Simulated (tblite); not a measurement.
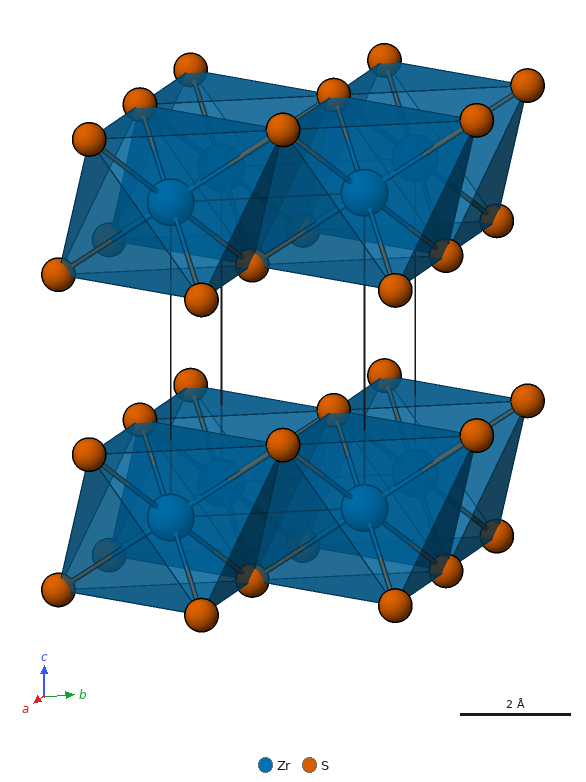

*The input geometry (polyhedral view of the cell of the calculation, seen slightly off an axis; polyhedra are completed across the faces of the cell).*

# Run report: ZrS2, single-point calculation

System: ZrS2 (P-3m1, 3 atoms in the cell).
Method: with the settings of its input (tblite 0.8.0).

The structure derives from a Materials Project entry. The geometry comes from this level: r2scan-rvv10. It belongs to a series of runs on one base structure; here: temperature = 0.3.

Input
```python
import json
from ase import Atoms
from ase.build import make_supercell
from ase.units import Bohr, GPa, Hartree
from tblite.interface import Calculator

atoms = Atoms(['Zr', 'S', 'S'],
              cell=[[3.67436193, 0.0, 0.0], [-1.83718096, 3.18209077, 0.0], [0.0, 0.0, 5.8571358]],
              scaled_positions=[[0.0, 0.0, 0.0], [0.666666667, 0.333333333, 0.753764822], [0.333333333, 0.666666667, 0.246235178]],
              pbc=True)
cluster = make_supercell(atoms, [[3, 0, 0], [0, 3, 0], [0, 0, 2]])
calc = Calculator('GFN1-xTB', cluster.numbers, cluster.positions / Bohr, lattice=cluster.cell[:] / Bohr, periodic=cluster.pbc)
calc.set('temperature', 0.3 / Hartree)
calc.set('max-iter', 150)
res = calc.singlepoint()
levels = res.get('orbital-energies') * Hartree
nv = round(res.get('orbital-occupations').sum() / 2)
cells = len(cluster) // len(atoms)
out = {'energy_per_cell': res.get('energy') * Hartree / cells, 'homo': levels[nv - 1], 'lumo': levels[nv],
       'stress': (-res.get('virial') * Hartree / cluster.get_volume() / GPa).tolist(), 'charges': res.get('charges')[:len(atoms)].tolist(), 'electrons': 2 * nv / cells}
json.dump(out, open('results.json', 'w'))
for key, value in out.items():
    print(key, value)
```

Machine: 1 thread of Arm Neoverse V2, 128 GiB of memory available, shared host.

Command:
```bash
python run.py
```

What the program printed
```
------------------------------------------------------------
  cycle        total energy    energy error   density error
------------------------------------------------------------
      1     -144.7364389617  -1.4482527E+02   1.0966934E+00
      2      70.85399282044   2.1559043E+02   3.2603902E+00
      3     -149.4361547156  -2.2029015E+02   8.1403535E-01
      4     -158.8883353886  -9.4521807E+00   3.5393157E-01
      5     -159.7995277453  -9.1119236E-01   2.7554321E-01
      6     -161.4601037326  -1.6605760E+00   1.0623673E-02
      7     -161.4591968407   9.0689197E-04   1.2510064E-02
      8     -161.4605783166  -1.3814759E-03   8.6234339E-03
      9     -161.4625982426  -2.0199260E-03   4.1799332E-03
     10     -161.4629771105  -3.7886786E-04   2.8862722E-03
     11     -161.4631351856  -1.5807514E-04   3.1130925E-04
     12     -161.4631337893   1.3963093E-06   3.8027629E-04
     13     -161.4631366963  -2.9070061E-06   1.2437896E-04
     14     -161.4631370363  -3.4000593E-07   2.2879348E-06
------------------------------------------------------------

 total:                                   2.864 sec
energy_per_cell -244.09087503337878
homo -8.032351240975881
lumo -7.080595064509863
stress [[1.6009654424868873, 0.00020908438283674338, 2.736806125122928e-05], [0.00020908438283614265, 1.60120674173486, 3.434249544750259e-05], [2.7368061251300072e-05, 3.4342495447740584e-05, -4.963287320143646]]
charges [0.7890030035647593, -0.39452809007966533, -0.39449794709158015]
electrons 16.0
```

Summary

```tsv
quantity	value
outcome	converged
space group (tolerance 0.01 Å)	P-3m1 (164)
electrons treated	16
total energy	−244.0909 eV
band gap	0.95 eV
pressure	−0.59 GPa
wall time	3.4 s
peak memory	0.13 GiB
```

Notes

Settings noted for this run: temperature = 0.3.
